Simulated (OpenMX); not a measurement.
**Energy of ScS along an even scaling of the cell**

System: ScS (Fm-3m, 2 atoms in the cell).
Method: Kohn-Sham DFT of a periodic cell, PBE, OpenMX 2013 PBE set, no spin polarisation (OpenMX 3.8.5).

The 7 runs differ only in the geometry, by an even scaling of the cell at fixed fractional positions. The structure derives from an entry of the Crystallography Open Database.

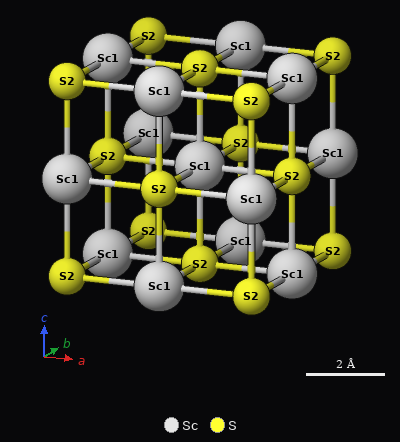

Figure 1. The structure of run 4 (ball-and-stick view of the cell 4 times as large as that of the calculation, set on its symmetry axes, seen slightly off an axis; atoms are numbered from 1 in the order of the input).

**Input of run 4**
```
System.CurrrentDirectory             ./
System.Name                          ScS
DATA.PATH                            ./DFT_DATA13
level.of.stdout                      1
level.of.fileout                     0
Species.Number                       2
<Definition.of.Atomic.Species
  Sc  Sc7.0-s3p2d2           Sc_PBE13
  S   S7.0-s2p2d1f1          S_PBE13
Definition.of.Atomic.Species>

Atoms.Number                         2
Atoms.SpeciesAndCoordinates.Unit     FRAC
<Atoms.SpeciesAndCoordinates
    1  Sc    0.5000000000    0.5000000000    0.5000000000   5.500  5.500
    2  S     0.0000000000    0.0000000000    0.0000000000   3.000  3.000
Atoms.SpeciesAndCoordinates>

Atoms.UnitVectors.Unit               Ang
<Atoms.UnitVectors
     0.0000000000    2.5830000000    2.5830000000
     2.5830000000    0.0000000000    2.5830000000
     2.5830000000    2.5830000000    0.0000000000
Atoms.UnitVectors>

scf.XcType                           GGA-PBE
scf.SpinPolarization                 off
scf.ElectronicTemperature            580.226
scf.energycutoff                     400.0
scf.maxIter                          100
scf.EigenvalueSolver                 band
scf.Kgrid                            9 9 9
scf.Mixing.Type                      rmm-diisk
scf.Init.Mixing.Weight               0.05
scf.Min.Mixing.Weight                0.001
scf.Max.Mixing.Weight                0.3
scf.Mixing.History                   25
scf.Mixing.StartPulay                8
scf.criterion                        1.0e-8
scf.stress.tensor                    on
MD.Type                              nomd
```

Command:
```bash
openmx ScS.dat -nt 1 > ScS.std
```

Run 3 has the same physical settings and fractional positions; its lattice vectors (Å) are:
```
   0.000000    2.565664    2.565664
   2.565664    0.000000    2.565664
   2.565664    2.565664    0.000000
```

**Results, with one run withheld**

| run | volume per atom (Å³) | free energy per atom, from the lowest run given (meV) |
| --- | --- | --- |
| 1 | 16.199 | 63.94 |
| 2 | 16.544 | 39.98 |
| 3 | 16.889 | ? |
| 4 | 17.233 | 9.78 |
| 5 | 17.578 | 2.60 |
| 6 | 17.923 | 0.00 |
| 7 | 18.267 | 1.52 |

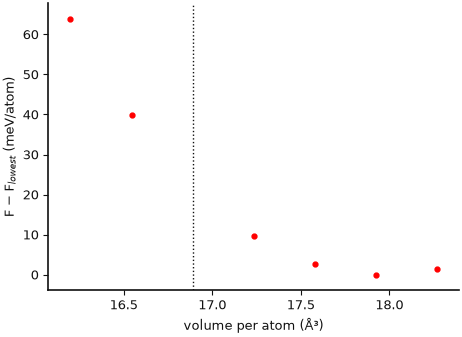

Figure 2. Free energy per atom of the runs given; the dotted line marks run 3.

Fit the runs given and predict run 3.

A cubic polynomial in V^(−2/3) (the Birch–Murnaghan form), fitted to the 6 runs given, misses them by at most 0.04 meV per atom. With x = V^(−2/3) − 0.14970 Å⁻², it reads F = 8.9454 + 4623 x + 5.928e+05 x² − 2.1441e+05 x³ (meV per atom). At run 3 it gives 22.08 meV per atom, and the run itself gives 22.10. The fit has its minimum at 17.961 Å³ per atom, where V d²F/dV² gives 100 GPa: the bulk modulus at this level, since symmetry fixes the shape and the positions.

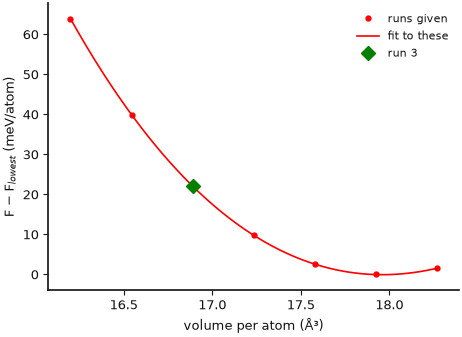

Figure 3. The fit and the withheld run.

**Some lines of the output (run 3)**
```
[...]
  Cell_Volume =    227.942757200441 (Bohr^3)
        Total energy (Hartree) at MD = 1
   kloop=0
   kloop=1
   kloop=364
```

Notes: The cell holds an odd number of electrons but the run has no spin polarisation. With a small basis of atomic orbitals these values can differ much from converged plane-wave results.

Run times: 7 timed runs behind this (PBE single point; inputs of 2 atoms) took 4.4 to 7.6 min of wall time each (median 5.9 min), on one thread of Intel Xeon Platinum 8259CL (Skylake/Cascade Lake). The hosts were shared, so the times are rough.
